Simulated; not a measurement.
# Li$_{8}$Eu$_{3}$Ge$_{4}$PbS$_{16}$: what the fields show

The calculation's input:

```
crystal:
  lattice:
    - [6.5661114644, -6.5661114644, 0.0]
    - [-6.5661114644, -6.5661114644, 0.0]
    - [0.0, 6.5661114644, -7.8566749062]
  atoms:
    - { symbol: Li, position: [0.8732659412, 0.3717390532, 0.2472951207] }
    - { symbol: Li, position: [0.1266630544, 0.1231559061, 0.7527995062] }
    - { symbol: Li, position: [0.37853733, 0.8764837094, 0.251543618] }
    - { symbol: Li, position: [0.6242215731, 0.6225883099, 0.7482502779] }
    - { symbol: Li, position: [0.3742762539, 0.3717597943, 0.2490001155] }
    - { symbol: Li, position: [0.6290433252, 0.1268622971, 0.7506901566] }
    - { symbol: Li, position: [0.8798372194, 0.8756239478, 0.2507738859] }
    - { symbol: Li, position: [0.1245305008, 0.6225706899, 0.7488093423] }
    - { symbol: Eu, position: [0.2516520269, 0.747846732, 0.4984339067], spin: 7.0 }
    - { symbol: Eu, position: [0.4996734258, 0.4991235886, 0.0005899851], spin: -7.0 }
    - { symbol: Pb, position: [0.7486756484, 0.2483755611, 0.4982037011] }
    - { symbol: Eu, position: [1.0008531282, 1.0037087444, 1.0013353913], spin: -7.0 }
    - { symbol: Ge, position: [-0.0012558888, 0.4970875507, -0.000189947] }
    - { symbol: Ge, position: [0.2520756965, 0.2504502909, 0.501618718] }
    - { symbol: Ge, position: [0.4992131774, 0.9979067874, -0.0015084783] }
    - { symbol: Ge, position: [0.7513593949, 0.7477855665, 0.5001215756] }
    - { symbol: S, position: [0.167694138, 0.368705516, 0.3351934453] }
    - { symbol: S, position: [0.4167557553, 0.1126747177, 0.8372808653] }
    - { symbol: S, position: [0.6702056275, 0.8665938834, 0.3379356145] }
    - { symbol: S, position: [0.919477609, 0.6206367254, 0.8400400183] }
    - { symbol: S, position: [0.8827143184, 0.584398635, 0.1625289143] }
    - { symbol: S, position: [0.1351443757, 0.3299281825, 0.6645097822] }
    - { symbol: S, position: [0.3835827843, 0.0818076804, 0.1615851023] }
    - { symbol: S, position: [0.6340936481, 0.8292106412, 0.6618988882] }
    - { symbol: S, position: [0.9200674962, 0.2250377756, 0.8375013003] }
    - { symbol: S, position: [0.1710770174, 0.9729610274, 0.3413563738] }
    - { symbol: S, position: [0.4219506294, 0.7220545477, 0.8379755758] }
    - { symbol: S, position: [0.6676291107, 0.4701456683, 0.3354181548] }
    - { symbol: S, position: [0.283527934, 0.5821873976, 0.1640059224] }
    - { symbol: S, position: [0.5285461179, 0.333885293, 0.6670864994] }
    - { symbol: S, position: [0.7841756635, 0.0784462872, 0.1645683065] }
    - { symbol: S, position: [0.0252393628, 0.8312536085, 0.6597217219] }
basis:
  ecutwfc: 420
kpoints:
  mp_grid: { grid: [2, 2, 2] }
hamiltonian:
  xc: pbe
  hubbard: { sites: [{ species: Eu, l: f, u_eff: 6.0 }] }
scf:
  occupations: { method: gaussian, width: 0.02 }
  lower_state_search: "off"
output:
  forces: true
  stress: true
  eigenvalues: true
  populations: true
  hubbard: { sites: [{ species: Eu, l: f }] }
  write_density: true
  write_potential: true
  elf: true
  volumetric_format: npy
magnetization:
  spin_polarized: true
relax:
  adjacent_minimum: "off"
  f_tol: 0.03
  max_steps: 45
  cell: { stress_tol: 0.2 }
```

Launched as:

```sh
dft run input.yaml --threads 8 --pin off --max-ram 14336MiB --backend cpu --events-out ev --progress --plain --runs-dir out
```

The fields are those of the run's last geometry, not of the input's.

Hubbard U of 6 eV on Eu f only; spin-polarised.

All numbers below come from DFT PBE+U, scalar-relativistic, plane waves, PAW.

In a PAW calculation such maps are meaningful between the atoms, not at the nuclei.

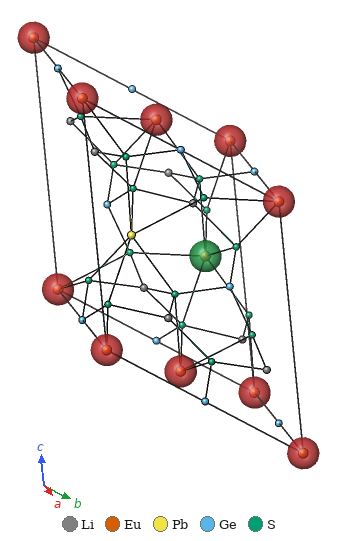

Figure 1. Isosurfaces of the magnetisation density (up minus down) at +1.5 (green) and −1.5 e/Å³ (red), seen slightly off an axis. Sticks mark near contacts.

Where is the spin, and how is it ordered?

Answer. The spin density sits on Eu: +6.9 μB and −6.9 μB (×2) in one cell of 32 atoms: ferrimagnetic (opposed moments on unlike sites) in this solution. The cell of the calculation (32 atoms) carries 7.0 μB of net spin moment.

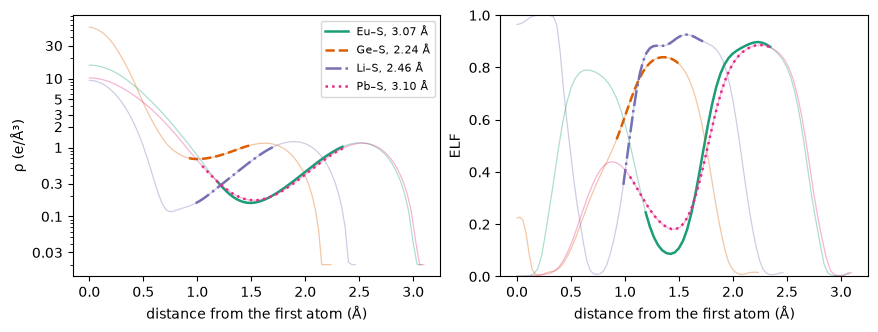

Figure 2. Valence electron density and electron localisation function along straight lines between neighbouring atoms. Thin, pale parts lie inside the atomic spheres.

What can be read from the curves?

Answer. Eu–S (3.07 Å): ρ is about 0.16 e/Å³ halfway; the ELF peaks at about 0.90 in the valence shell of S, 0.8 Å from its nucleus, and drops to about 0.10 between the two atoms (no localised pair shows between them).
Ge–S (2.24 Å): ρ is about 0.71 e/Å³ halfway; the ELF peaks at about 0.85 in the valence shell of S, 0.9 Å from its nucleus, and is about 0.75 at the midpoint.
Li–S (2.46 Å): ρ at the midpoint is about 0.3 e/Å³; the ELF peaks at about 0.95 in the valence shell of S, 0.9 Å from its nucleus, and falls to about 0 next to Li: a closed-shell, largely ionic contact.
Pb–S (3.10 Å): ρ is about 0.17 e/Å³ halfway; the ELF peaks at about 0.90 in the valence shell of S, 0.9 Å from its nucleus, and drops to about 0.20 between the two atoms.

Does the calculation make it a metal, or give it a gap?

Answer. It is gapped, with a Kohn–Sham gap of 2.1 eV on the k-point mesh, an upper bound to the gap of this method.

Run time: the PBE+U cell relaxation behind this (32 atoms in its input) took 46 s of wall time on 8 threads of AMD EPYC 9R45 (Zen 5), with a peak memory of 5.2 GiB. The host was shared, so the time is rough. The program was a development build.
